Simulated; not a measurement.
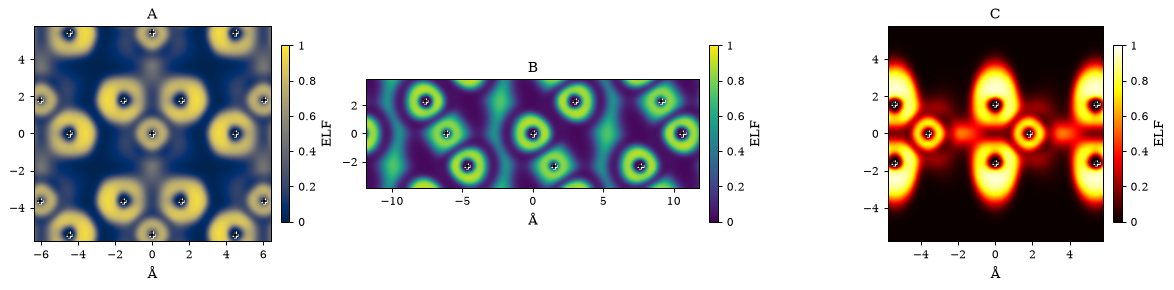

The ELF of 3 systems, each on a plane through atoms (crosses mark nuclei in the plane).

Theory: DFT PBE+D3(BJ), scalar-relativistic, plane waves, PAW.

System 1: WS$_{2}$ (slab), the (110) plane of the calculation cell, a cut from vacuum to vacuum. Changed on purpose from its base cell (strain along x -0.008, atoms relaxed).

```xyz
3
Lattice="3.1341 0.0000 0.0000 -1.5671 2.7361 0.0000 0.0000 0.0000 32.2996" Properties=species:S:1:pos:R:3 pbc="T T T"
S     0.0000    1.8249   14.5691
W     1.5671    0.9104   16.1498
S     0.0000    1.8249   17.7306
```

System 2: MoS$_{2}$, the (110) plane of the conventional cell. Space group P6₃/mmc; computed without spin polarisation.

System 3: Ba$_{2}$N, the (110) plane of the conventional cell. Space group R-3m; changed on purpose from its base cell (volume × 1.06, shape and atoms relaxed); computed without spin polarisation.

```
Ba N
1.0
     4.02650    0.00000    0.00000
    -2.01325    3.48705    0.00000
     0.00000    0.00000   22.91276
Ba N
6 3
Cartesian
  0.0000 0.0000 6.1454
  2.0133 1.1623 13.7829
  0.0000 2.3247 21.4205
  2.0133 1.1623 1.4923
  0.0000 2.3247 9.1298
  0.0000 0.0000 16.7673
  0.0000 0.0000 0.0000
  2.0133 1.1623 7.6375
  0.0000 2.3247 15.2752
```

> Which map belongs to which system?

Panel A is system 2, MoS$_{2}$: the plane holds Mo and S. Mo–S (2.40 Å): the ELF peaks at about 0.85 in the valence shell of S, 0.8 Å from its nucleus, and is about 0.45 at the midpoint. Panel B is system 3, Ba$_{2}$N: the plane holds Ba and N. Ba–N (2.76 Å): the ELF is about 0.15 at the midpoint (no shared electron pair shows on this line). Panel C is system 1, WS$_{2}$: the plane holds S and W. W–S (2.41 Å): the ELF peaks at about 0.85 in the valence shell of S, 0.8 Å from its nucleus, and is about 0.50 at the midpoint.

Wall times: PBE+D3(BJ) cell relaxation (6 atoms), 54 s on one thread of Intel Xeon 6975P-C (Granite Rapids); PBE+D3(BJ) relaxation (3 atoms), 76 s on one thread of Intel Xeon Platinum 8375C (Ice Lake); PBE+D3(BJ) fixed-volume relaxation (3 atoms), 2 min on one thread of Intel Xeon Platinum 8375C (Ice Lake). Launch command: `dft run input.yaml --threads 1 --pin off --max-ram 2560MiB --backend cpu --events-out ev --progress --plain --runs-dir out`. Each time covers all that its run computed. The hosts were shared, and the program was a development build.
